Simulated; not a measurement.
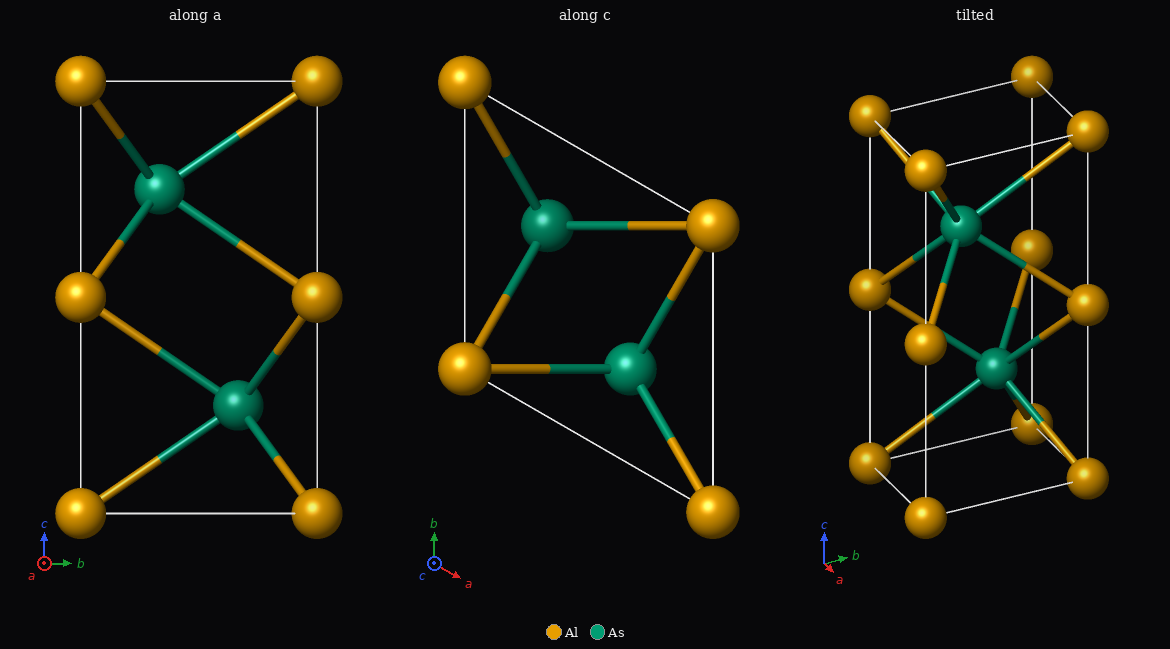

The figure gives a ball-and-stick picture of the atoms, viewed along the a axis, along the c axis and slightly off an axis. The conventional unit cell is outlined; an atom on or near a face, edge or corner is repeated at each equivalent position.

The bonds drawn are Al–As up to 3.12 Å (cut-off distances).

Q: What ratio of elements does the structure have?

A: AlAs. The cell holds 2 Al, 2 As, counting shared atoms by their share.

Q: What is the Hermann-Mauguin symbol of the space group?

A: P6_3/mmc (No. 194), with Al on 2a and As on 2c.

Q: Which prototype does it follow?

A: Nickel arsenide (NiAs) type.

The cell started as a structure listed in the Materials Project. Earlier steps of the study may have refined or changed the cell and positions. It was run through an electronic-structure code as a DFT input.

Run time: the PBE single point behind this (4 atoms in its input) took 1.2 s of wall time on one thread of Intel Xeon 6975P-C (Granite Rapids), with a peak memory of 0.36 GiB. The host was shared, and the program was a development build.
